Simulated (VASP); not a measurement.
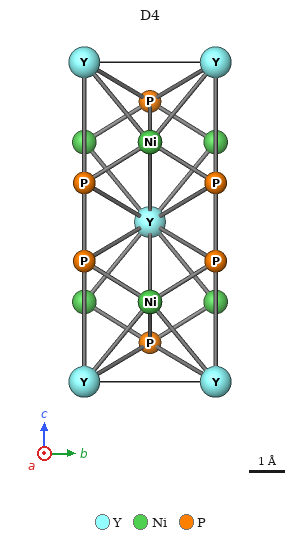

A crystal of YNi₂P₂ (set up in I4/mmm), relaxed (cell and atoms) with several dispersion corrections. The picture shows the result with D4. The picture is a ball-and-stick view of the conventional cell (2 times the calculation's cell), seen along the a axis. Lengths and directions refer to the drawn axes.

Computed with VASP 6.6.1: PBE, VASP PAW PBE potentials, recommended. Settings: plane-wave cutoff 600 eV; k-point mesh 7 × 7 × 7; occupations fermi-dirac; smearing width 0.05 eV; collinear spin.

```csv
dispersion correction,volume (Å³/atom),a (Å),c (Å)
D4,13.724,3.835,9.331
D3(BJ),13.630,3.830,9.291
D2,13.917,3.838,9.449
D3,?,?,?
TS,13.330,3.796,9.248
none,14.157,3.882,9.397
```

> Fill in the missing row.

With D3 the volume falls between D3(BJ) (13.630) and D4 (13.724). The calculation gives 13.682 Å³/atom (a = 3.835 Å, c = 9.301 Å). In order of volume: TS < D3(BJ) < D3 < D4 < D2 < none; the spread is 6.2 %.

Run times: 6 timed runs behind this (inputs of 5 atoms) needed 16 to 24 min of wall time each (median 19 min), on one MPI rank of Intel Xeon Platinum 8488C (Sapphire Rapids). The hosts were shared, so the times are rough.
